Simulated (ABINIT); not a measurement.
**SiTe2: optical-spectrum calculation (part 1 of 2)**

SiTe2 (P-3m1, 3 atoms in the cell), computed with Kohn-Sham DFT of a periodic cell, LDA, PseudoDojo NC SR LDA v0.4.1 standard, no spin polarisation (ABINIT 10.8.3).

The structure derives from a Materials Project entry.

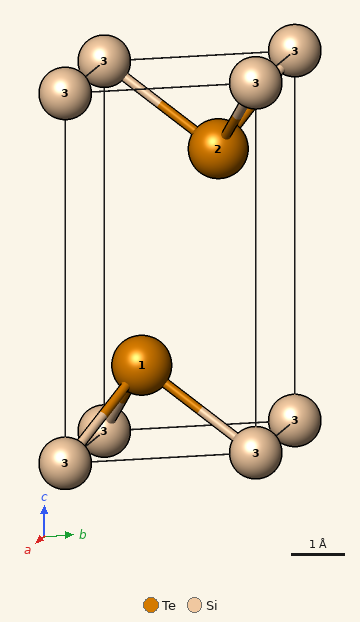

Figure 1. The structure (ball-and-stick view of the cell of the calculation, seen slightly off an axis; atoms are numbered from 1 in the order of the input).

The input
```
# Datasets
ndtset 3

# Pseudopotentials
pp_dirpath "./"
pseudos "Te.upf, Si.upf"

# Structure
acell 3*1.0 Angstrom
rprim
     3.8004703723     0.0000000000     0.0000000000
    -1.9002351861     3.2913038887     0.0000000000
     0.0000000000     0.0000000000     7.0790864000
ntypat 2
znucl 52 14
natom 3
typat 1 1 2
xred
            2/3            1/3   0.2265916000
            1/3            2/3   0.7734084000
            0.0            0.0            0.0

# Plane-wave basis
ecut 952.398519 eV

# k points
ngkpt 8 8 4
nshiftk 1
shiftk 0.0 0.0 0.5
istwfk *1

# Exchange and correlation
ixc 7

# Bands and occupations
occopt 3
tsmear 0.00183747

# SCF cycle
nstep 80

# Output
iomode 3
prteig 0
prtebands 0

# Dataset 1: ground state
nband1 22
tolvrs1 1.0e-12
prtden1 1
prtwf1 0
kptopt1 1

# Dataset 2: empty bands at fixed density
iscf2 -3
getden2 1
nband2 34
nbdbuf2 4
tolwfr2 1.0e-12
nstep2 120
prtden2 0
kptopt2 1

# Dataset 3: wave functions and velocity matrix elements in the full zone
optdriver3 8
wfk_task3 "wfk_optics_fullbz"
getwfk3 2
nband3 30
kptopt3 1
prtevk3 1
inclvkb3 2
```

File optic.abi
```
&FILES
 ddkfile_1 = 'runo_DS3_1_EVK.nc',
 ddkfile_2 = 'runo_DS3_2_EVK.nc',
 ddkfile_3 = 'runo_DS3_3_EVK.nc',
 wfkfile = 'runo_DS3_WFK.nc'
/
&PARAMETERS
 broadening = 0.005512,
 domega = 0.002,
 maxomega = 0.8,
 scissor = 0.000000,
 tolerance = 0.002
/
&COMPUTATIONS
 num_lin_comp = 2,
 lin_comp = 11,33,
 num_nonlin_comp = 0
/
```

Hardware: 1 thread of Intel Xeon (Sapphire Rapids), 32 GiB of memory available, shared host.

Command:
```bash
abinit run.abi > log 2>&1
optic optic.abi > optic.log 2>&1
```

Output
```
.Version 10.8.3 of ABINIT
 DATASET    1 : space group P-3 m 1 (#164); Bravais hP (primitive hexag.)
================================================================================
 Values of the parameters that define the memory need for DATASET  1.
     intxc =       0    ionmov =       0      iscf =       7    lmnmax =       6
     lnmax =       6     mgfft =      72  mpssoang =       3    mqgrid =    3563
     natom =       3  nloc_mem =       1    nspden =       1   nspinor =       1
    nsppol =       1      nsym =      12    n1xccc =    2501    ntypat =       2
    occopt =       3   xclevel =       1
       mpw =        5958          nfft =      115200          nkpt =          30
================================================================================
================================================================================

 DATASET    2 : space group P-3 m 1 (#164); Bravais hP (primitive hexag.)
================================================================================
 Values of the parameters that define the memory need for DATASET  2.
     intxc =       0    ionmov =       0      iscf =      -3    lmnmax =       6
     lnmax =       6     mgfft =      72  mpssoang =       3    mqgrid =    3563
     natom =       3  nloc_mem =       1    nspden =       1   nspinor =       1
    nsppol =       1      nsym =      12    n1xccc =    2501    ntypat =       2
    occopt =       3   xclevel =       1
       mpw =        5958          nfft =      115200          nkpt =          30
================================================================================
================================================================================

 DATASET    3 : space group P-3 m 1 (#164); Bravais hP (primitive hexag.)
================================================================================
 Values of the parameters that define the memory need for DATASET  3.
     intxc =       0    ionmov =       0      iscf =       7    lmnmax =       6
     lnmax =       6     mgfft =      72  mpssoang =       3    mqgrid =    3563
     natom =       3  nloc_mem =       1    nspden =       1   nspinor =       1
    nsppol =       1      nsym =      12    n1xccc =    2501    ntypat =       2
    occopt =       3   xclevel =       1
       mpw =        5958          nfft =      115200          nkpt =          30
================================================================================
================================================================================

--------------------------------------------------------------------------------
------------- Echo of variables that govern the present computation ------------
--------------------------------------------------------------------------------
 -outvars: echo values of preprocessed input variables --------
            acell      1.8897261259E+00  1.8897261259E+00  1.8897261259E+00 Bohr
              amu      1.27600000E+02  2.80855000E+01
             ecut      3.50000000E+01 Hartree
           getden1          0
           getden2          1
           getden3          0
           getwfk1          0
           getwfk2          0
           getwfk3          2
             iscf1          7
             iscf2         -3
             iscf3          7
              ixc           7
           jdtset        1    2    3
         kptrlatt        8    0    0      0    8    0      0    0    4
          kptrlen      5.35101381E+01
            natom           3
            nband1         22
            nband2         34
            nband3         30
           nbdbuf1          0
           nbdbuf2          4
           nbdbuf3          0
           ndtset           3
            ngfft          40      40      72
             nkpt          30
            nstep1         80
            nstep2        120
            nstep3         80
             nsym          12
           ntypat           2
           occopt           3
        optdriver1          0
        optdriver2          0
        optdriver3          8
           prtden1          1
           prtden2          0
           prtden3          1
        prtebands           0
           prteig           0
           prtevk1          0
           prtevk2          0
           prtevk3          1
            prtwf1          0
            prtwf2          1
            prtwf3          1
            rprim      3.8004703723E+00  0.0000000000E+00  0.0000000000E+00
                      -1.9002351861E+00  3.2913038887E+00  0.0000000000E+00
                       0.0000000000E+00  0.0000000000E+00  7.0790864000E+00
           shiftk      0.00000000E+00  0.00000000E+00  5.00000000E-01
          spgroup         164
           tolvrs1     1.00000000E-12
           tolvrs2     0.00000000E+00
           tolvrs3     0.00000000E+00
           tolwfr1     0.00000000E+00
           tolwfr2     1.00000000E-12
           tolwfr3     0.00000000E+00
           tsmear      1.83747000E-03 Hartree
            typat      1  1  2
         wfk_task1          0
         wfk_task2          0
         wfk_task3          7
           xangst      1.9002351862E+00  1.0971012962E+00  1.6040615139E+00
                       3.3333380995E-11  2.1942025925E+00  5.4750248861E+00
                       0.0000000000E+00  0.0000000000E+00  0.0000000000E+00
            xcart      3.5909240767E+00  2.0732209823E+00  3.0312369504E+00
                       6.2990960932E-11  4.1464419645E+00  1.0346297567E+01
                       0.0000000000E+00  0.0000000000E+00  0.0000000000E+00
             xred      6.6666666667E-01  3.3333333333E-01  2.2659160000E-01
                       3.3333333333E-01  6.6666666667E-01  7.7340840000E-01
                       0.0000000000E+00  0.0000000000E+00  0.0000000000E+00
            znucl       52.00000   14.00000

================================================================================

 chkinp: Checking input parameters for consistency, jdtset=   1.

 chkinp: Checking input parameters for consistency, jdtset=   2.

 chkinp: Checking input parameters for consistency, jdtset=   3.

================================================================================
== DATASET  1 ==================================================================

--- !DatasetInfo
iteration_state: {dtset: 1, }
dimensions: {natom: 3, nkpt: 30, mband: 22, nsppol: 1, nspinor: 1, nspden: 1, mpw: 5958, }
cutoff_energies: {ecut:  35.0, pawecutdg:  -1.0, }
electrons: {nelect:   3.60000000E+01, charge:   0.00000000E+00, occopt:   3.00000000E+00, tsmear:   1.83747000E-03, }
meta: {optdriver: 0, ionmov: 0, optcell: 0, iscf: 7, paral_kgb: 0, }
...

 Exchange-correlation functional for the present dataset will be:
  LDA: Perdew-Wang 92 LSD fit to Ceperley-Alder data - ixc=7
  J.P.Perdew and Y.Wang, PRB 45, 13244 (1992)

 Real(R)+Recip(G) space primitive vectors, cartesian coordinates (Bohr,Bohr^-1):
 R(1)=  7.1818482  0.0000000  0.0000000  G(1)=  0.1392399  0.0803902  0.0000000
 R(2)= -3.5909241  6.2196629  0.0000000  G(2)=  0.0000000  0.1607804  0.0000000
 R(3)=  0.0000000  0.0000000 13.3775345  G(3)=  0.0000000  0.0000000  0.0747522
 Unit cell volume ucvol=  5.9755674E+02 bohr^3
 Angles (23,13,12)=  9.00000000E+01  9.00000000E+01  1.20000000E+02 degrees

 getcut: wavevector=  0.0000  0.0000  0.0000  ngfft=  40  40  72
         ecut(hartree)=     35.000   => boxcut(ratio)=   2.02096

--- Pseudopotential description ------------------------------------------------
- pspini: atom type   1  psp file is ./Te.upf
  52.00000  16.00000  180309                  znucl, zion, pspdat
12 -1012 2 -1 1278                            pspcod,pspxc,lmax,lloc,mmax
     nproj     2     2     2

- pspini: atom type   2  psp file is ./Si.upf
  14.00000   4.00000  180309                  znucl, zion, pspdat
12 -1012 2 -1 1510                            pspcod,pspxc,lmax,lloc,mmax
     nproj     2     2     2

   2.84329552E+03                                ecore*ucvol(ha*bohr**3)
--------------------------------------------------------------------------------

================================================================================

--- !BeginCycle
iteration_state: {dtset: 1, }
solver: {iscf: 7, nstep: 80, nline: 4, wfoptalg: 0, }
tolerances: {tolvrs: 1.00E-12, }
...

     iter   Etot(hartree)      deltaE(h)  residm     vres2
 ETOT  1  -213.03018844831    -2.130E+02 9.002E-01 1.130E+02
 ETOT  2  -213.52043071592    -4.902E-01 3.441E-02 5.444E+00
 ETOT  3  -213.52115256767    -7.219E-04 4.641E-03 3.846E+00
 ETOT  4  -213.52128081297    -1.282E-04 5.147E-04 1.165E-01
 ETOT  5  -213.52129085076    -1.004E-05 4.274E-04 5.168E-02
 ETOT  6  -213.52129257030    -1.720E-06 5.991E-05 9.554E-04
 ETOT  7  -213.52129262351    -5.321E-08 4.819E-05 4.048E-05
 ETOT  8  -213.52129262783    -4.324E-09 1.205E-05 2.532E-06
 ETOT  9  -213.52129262803    -1.920E-10 8.742E-06 1.080E-07
 ETOT 10  -213.52129262803    -5.372E-12 3.734E-06 3.227E-09
 ETOT 11  -213.52129262803     5.770E-12 1.657E-06 1.263E-10
 ETOT 12  -213.52129262804    -9.948E-12 1.173E-06 8.173E-12
 ETOT 13  -213.52129262803     2.188E-12 1.330E-06 6.599E-13

 At SCF step   13       vres2   =  6.60E-13 < tolvrs=  1.00E-12 =>converged.

 Cartesian components of stress tensor (hartree/bohr^3)
  sigma(1 1)=  1.11816623E-04  sigma(3 2)=  0.00000000E+00
  sigma(2 2)=  1.11816623E-04  sigma(3 1)=  0.00000000E+00
  sigma(3 3)=  4.13581782E-05  sigma(2 1)= -1.22665473E-13

--- !ResultsGS
iteration_state: {dtset: 1, }
comment   : Summary of ground state results
lattice_vectors:
- [  7.1818482,   0.0000000,   0.0000000, ]
- [ -3.5909241,   6.2196629,   0.0000000, ]
- [  0.0000000,   0.0000000,  13.3775345, ]
lattice_lengths: [   7.18185,    7.18185,   13.37753, ]
lattice_angles: [ 90.000,  90.000, 120.000, ] # degrees, (23, 13, 12)
lattice_volume:   5.9755674E+02
convergence: {deltae:  2.188E-12, res2:  6.599E-13, residm:  1.330E-06, diffor: null, }
etotal    :  -2.13521293E+02
entropy   :   0.00000000E+00
fermie    :   1.50130003E-01
cartesian_stress_tensor: # hartree/bohr^3
- [  1.11816623E-04,  -1.22665473E-13,   0.00000000E+00, ]
- [ -1.22665473E-13,   1.11816623E-04,   0.00000000E+00, ]
- [  0.00000000E+00,   0.00000000E+00,   4.13581782E-05, ]
pressure_GPa:  -2.5988E+00
xred      :
- [  6.6667E-01,   3.3333E-01,   2.2659E-01, Te]
- [  3.3333E-01,   6.6667E-01,   7.7341E-01, Te]
- [  0.0000E+00,   0.0000E+00,   0.0000E+00, Si]
cartesian_forces: # hartree/bohr
- [  1.99959317E-28,  -2.88616414E-29,   3.01965423E-04, ]
- [ -1.74964402E-28,   1.44308207E-29,  -3.01965423E-04, ]
- [ -2.49949146E-29,   1.44308207E-29,   1.80700362E-20, ]
force_length_stats: {min:   1.80700362E-20, max:   3.01965423E-04, mean:   2.01310282E-04, }
...

 Integrated electronic density in atomic spheres:
```

Hardware: the ABINIT run behind this (3 atoms in its input), on one thread of Intel Xeon Platinum 8488C (Sapphire Rapids). The machine was shared.
